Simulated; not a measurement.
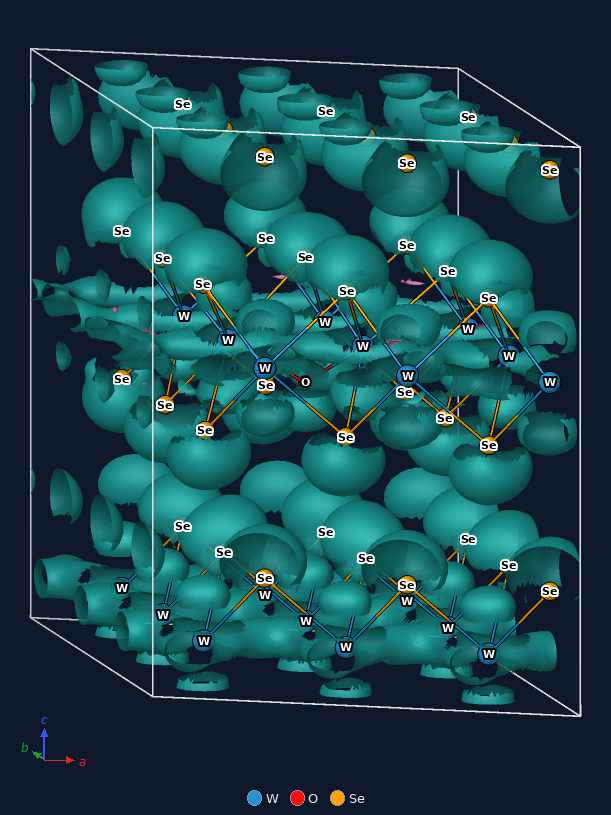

*O on a selenium site in WSe2 (54-site supercell, charge +1 at the neutral defect's positions). Change of density from the neutral defect, for each electron removed, positive where density is lost: teal surfaces at +0.0015 and pink ones at −0.0015 1/Å³, in the supercell (defect at the centre) seen slightly off an axis (the regions close to the nuclei are left out). Cores are masked to 1.0 Å (W), 0.6 Å (O) and 0.8 Å (Se).*

Host space group P6_3/mmc; k mesh 3×3×1, Gaussian smearing of 0.05 eV; spin-polarised; the charge is compensated by a uniform background, with no correction for the cell's size. The O atom has relaxed 0.6 Å away from where it was put; distances are from its end position. The defect started at one place with small seeded moments; other sites and spin states weren't tried.

Theory: DFT PBE, scalar-relativistic, plane waves, PAW.

In a PAW calculation such maps are meaningful between the atoms, not at the nuclei.

**Where does the charge come from or go?**

The map is the change of the whole density, so it holds the host's screening as well as the carrier: under 10 % of it stands above the even share that like atoms far from the site hold, and under 10 % lies on the four atoms within 2.1 Å of the site, out of 54.
Shares are sums over atomic cells sized by the Bader volumes.
Neither charge state keeps a moment in this calculation; in the one with an odd electron count both spins share partly filled bands, which isn't shown to be the ground state.
The charged cell has no gap at its Fermi level and the moment changes by less than the charge: the charge is exchanged largely with partly filled bands or levels, so in this small cell it isn't a clean charge state of the defect, whatever the isolated defect does.

Time and hardware: 4 timed runs behind this (inputs of 54 atoms) took 19 s to 12 min of wall time each, on 8 threads of Intel Xeon Platinum 8259CL (Skylake/Cascade Lake). Launch command: `dft run input.yaml --threads 8 --pin off --max-ram 16384MiB --backend cpu --events-out ev --progress --plain --runs-dir out`. The machines were shared, so the times are rough. The program was a development build.
